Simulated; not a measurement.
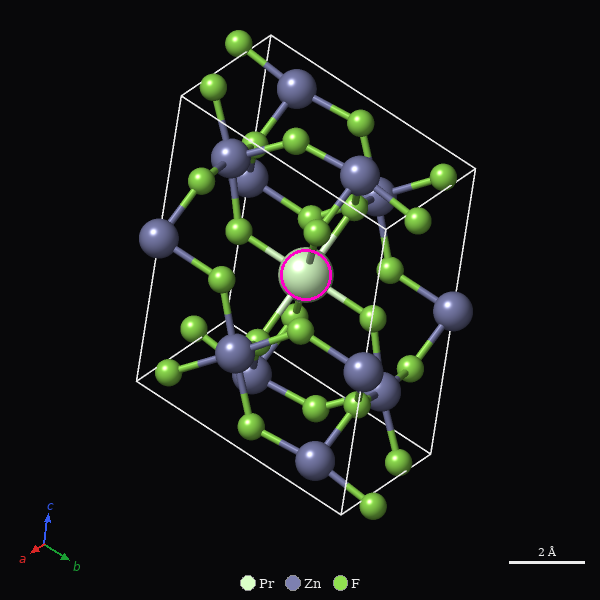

An orthographic ball-and-stick view of the structure, slightly off an axis. The outline marks the supercell. The host is ZnF₂, in a cell of 24 sites, and the cell is neutral. A ring marks the defect's site.

Identify the point defect.

Answer. Praseodymium on a zinc site (a substitutional impurity). It is bonded to six F in a distorted octahedral arrangement at about 2.2 to 2.3 Å.

The atoms were relaxed in the host's cell with the program, DFT PBEsol, scalar-relativistic, plane waves, PAW.

Run time: the PBEsol relaxation behind this (24 atoms in its input) took 29 s of wall time on 8 threads of Arm Neoverse V2, with a peak memory of 1.5 GiB. The machine was shared, and the program was a development build.
